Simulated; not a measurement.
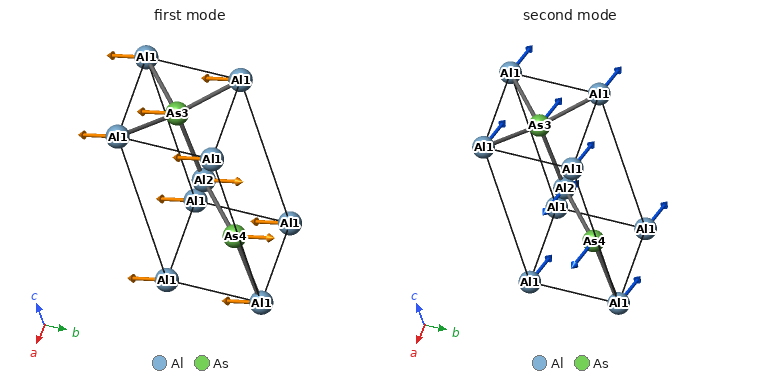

The system is AlAs (F-43m, No. 216; 4 atoms in the cell); the picture shows the reference structure; its two panels give the patterns of the first and the second mode as arrows. 
- The energy is mapped over two normal modes frozen in (zone-centre modes of the 4-atom cell of this scan, which folds in the wave vector (0, 0, 1/2) of the primitive cell).
- Coordinates scanned: (1) amplitude of mode 4 (71 cm⁻¹), largest displacement; (2) amplitude of mode 5 (71 cm⁻¹), largest displacement.
- Nothing is relaxed (the cell and all other modes fixed).
- The scan uses a 5 × 5 grid; 13 points were computed and 12 follow by symmetry.
- Points are written as (first, second).
- All energies are given in meV per cell relative to the lowest grid point.
- Level of theory: DFT LDA, scalar-relativistic, plane waves, PAW. Settings: cutoff 420 eV, k-mesh 9×9×8 in the order of the run's cell vectors, gaussian smearing 0.05 eV, no spin polarisation.

Its coordinates:

```yaml
crystal:
  lattice:
    - [0.00000, -2.81444, -2.81444]
    - [-2.81444, 0.00000, -2.81444]
    - [2.81444, 2.81444, -5.62887]
  atoms:
    - { symbol: Al, position: [0.00000, 0.00000, 0.00000] }
    - { symbol: Al, position: [0.50000, 0.50000, 0.50000] }
    - { symbol: As, position: [0.37500, 0.37500, 0.87500] }
    - { symbol: As, position: [0.87500, 0.87500, 0.37500] }
```

Range: amplitude of mode 4 (71 cm⁻¹), largest displacement from −0.18 to 0.18 Å; amplitude of mode 5 (71 cm⁻¹), largest displacement from −0.18 to 0.18 Å.

What will the energy surface look like?

The lowest grid point is at (0.00 Å, 0.00 Å). It is the only kind of minimum in the scanned range. The highest grid point, (−0.18 Å, −0.18 Å), lies 132 meV above the lowest. The gap on the k-mesh is 1.4 eV at the lowest point and runs from 1.2 to 1.4 eV over the map.

| second ↓, first → | −0.18 | −0.09 | 0.00 | 0.09 | 0.18 |
| --- | --- | --- | --- | --- | --- |
| 0.18 | 132 | 80 | 63 | 80 | 132 |
| 0.09 | 80 | 31 | 15 | 31 | 80 |
| 0.00 | 63 | 15 | 0 | 15 | 63 |
| −0.09 | 80 | 31 | 15 | 31 | 80 |
| −0.18 | 132 | 80 | 63 | 80 | 132 |

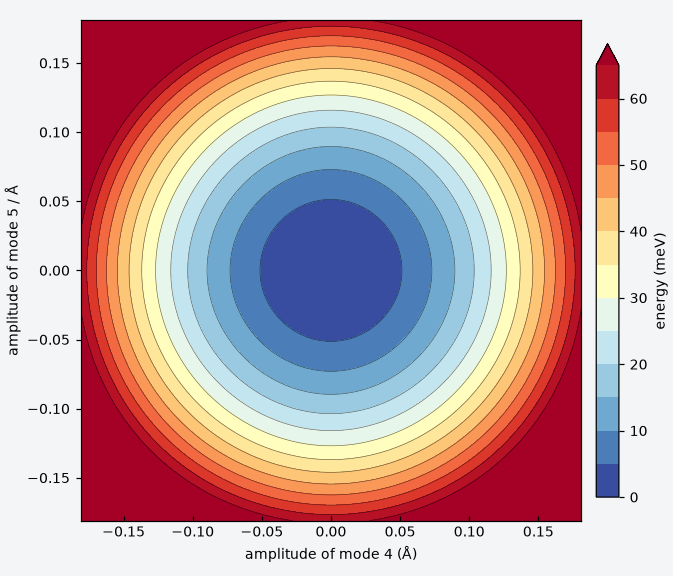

The picture shows filled contours, one colour for all values above the top of the scale. Between grid points the surface is interpolated.

Time for the 13 points that were run: 10 min on 1 thread of AMD EPYC 7R43 64-Core Processor (Zen 3) (shared host).

PAW datasets: the set soft_1.
